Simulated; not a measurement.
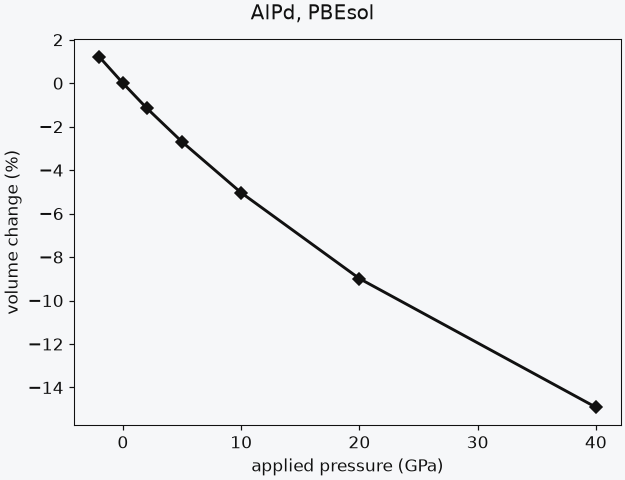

The picture above shows the volume change against applied pressure for AlPd, space group Pm-3m (No. 221).

Structure:
```xyz
2
Lattice="3.0426 0.0000 0.0000 0.0000 3.0426 0.0000 0.0000 0.0000 3.0426" Properties=species:S:1:pos:R:3 pbc="T T T"
Al    0.0000    0.0000    0.0000
Pd    1.5213    1.5213    1.5213
```

Computed with an electronic-structure code: volume, enthalpy and cell of a crystal along a series of hydrostatic pressures at zero temperature, keeping its symmetry; changes are against the given cell; the k mesh follows the cell and the gap; plane waves with PAW datasets, Γ-centred k mesh; energies extrapolated to zero smearing. Level: PBEsol, no spin polarisation.

```json
{"setting": "wave cutoff", "value": "420 eV"}
{"setting": "occupations", "value": "Gaussian"}
{"setting": "k mesh at zero pressure", "value": "14×14×14"}
{"setting": "smearing width at zero pressure", "value": "0.1 eV"}
```

From this curve and the settings, what does the calculation give for the change of a and enthalpy change at the same points?

The change of a falls from 0.40 % at applied pressure −2 GPa to −5.24 % at 40 GPa. The enthalpy change rises from −0.18 eV/atom at applied pressure −2 GPa to 3.22 eV/atom at 40 GPa.

```csv
applied pressure (GPa),change of a (%),enthalpy change (eV/atom)
-2,0.40,-0.18
0,0.00,0.00
2,-0.38,0.17
5,-0.91,0.43
10,-1.71,0.86
20,-3.09,1.67
40,-5.24,3.22
```

Cost: 7 timed runs behind this (inputs of 2 atoms) took 6.8 to 11 s of wall time each (median 8.4 s), on one thread (processor not recorded). For example: PBEsol cell relaxation, 11 s. The program was a development build.
